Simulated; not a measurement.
Start from this file.

```
CELL_PARAMETERS angstrom
3.49395 0.00000 0.00000
-1.74698 3.02585 0.00000
0.00000 0.00000 4.19404
ATOMIC_POSITIONS crystal
Mg 0.66667 0.33333 0.75000
Mg 0.33333 0.66667 0.25000
O 0.66667 0.33333 0.25000
O 0.33333 0.66667 0.75000
```

Question: What does this file describe?

Answer: Composition: MgO. The atoms follow space group P6_3/mmc (No. 194); the Bravais lattice is primitive hexagonal. The cell has 4 atoms, namely 2 Mg, 2 O. Mg is coordinated by five O in a trigonal bipyramidal arrangement at 2.02 to 2.10 Å. The coordination shell of O holds five Mg in a trigonal bipyramidal arrangement at 2.02 to 2.10 Å. The bonds build a three-dimensional framework.

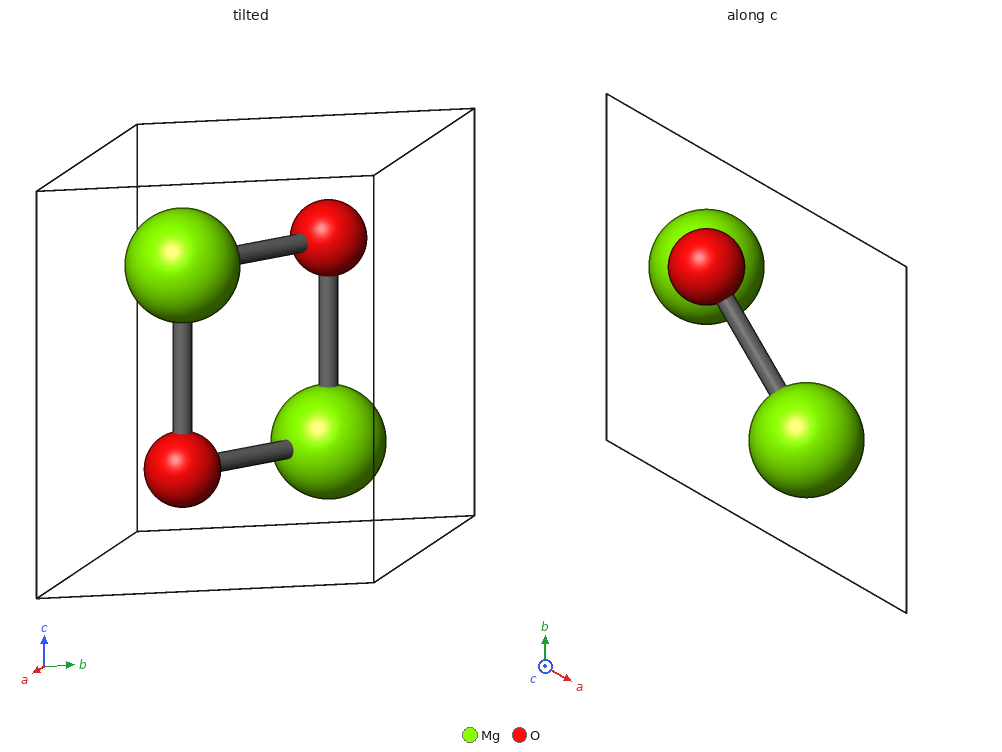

A ball-and-stick rendering, viewed slightly off an axis and along the c axis. Thin lines show the conventional unit cell, with boundary atoms drawn in all their periodic places. Colours: magnesium green, oxygen red.

The structure was taken from a structure listed in the Materials Project. Earlier steps of the study may have refined or changed the cell and positions. A calculation with the program used it as input.

Run time: the PBEsol single point behind this (4 atoms in its input) took 52 s (wall time) on one thread of Arm Neoverse V1, with a peak memory of 0.97 GiB. Launch command: `dft run input.yaml --threads 1 --pin off --max-ram 3072MiB --backend cpu --events-out ev --progress --plain --runs-dir out`. The host was shared, so the time is rough. The program was a development build.
